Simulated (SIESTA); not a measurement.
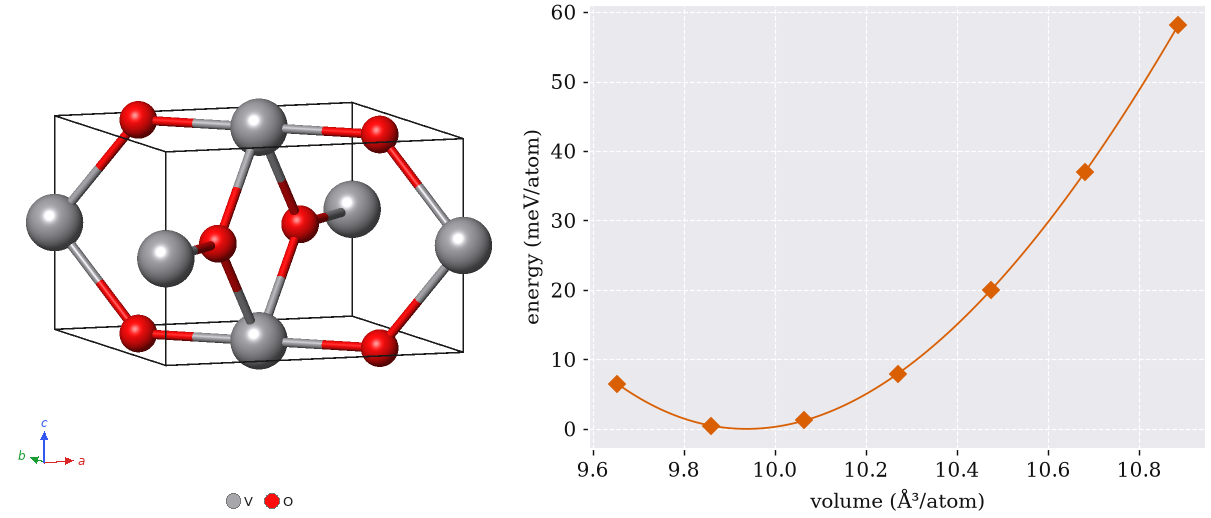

Plotted: energy against volume for VO₂, space group Pnnm (No. 58). The conventional cell is drawn beside the plot.

Cell as given: a = 4.479 Å, b = 4.530 Å, c = 3.038 Å, α = 90.00°, β = 90.00°, γ = 90.00°; 6 atoms.

Computed with SIESTA 5.4.2: DFT in numerical atomic orbitals with pseudopotentials, collinear spins; energies at scaled volumes of the given cell, shape and fractions fixed, counted from the fit's minimum, third-order Birch-Murnaghan fit. Level: BLYP with D3(BJ), collinear spin.

k mesh 4×4×6; occupations Fermi–Dirac; smearing width 0.05 eV; potentials PseudoDojo 0.4 standard, converted to PSML; program settings basis DZP, mesh cutoff 800 Ry.

How stiff is the solid, and where is its volume at rest?

Answer. A third-order Birch–Murnaghan fit gives V0 = 9.94 Å³/atom, B0 = 244 GPa and B′ = 4.5.

Keep in mind: the atomic fractions, and in a volume scan the shape, are frozen while scaling, which makes layered, chain and framework solids too stiff.

The computed values:

```tsv
volume (Å³/atom)	energy (meV/atom)
9.65	6.52
9.86	0.47
10.06	1.21
10.27	7.94
10.48	20.05
10.68	36.97
10.89	58.15
```

Run time: the BLYP+D3(BJ) equation of state behind this (6 atoms in its input) took 28 min of wall time on one thread of Arm Neoverse V1. The host was shared, so the time is rough.
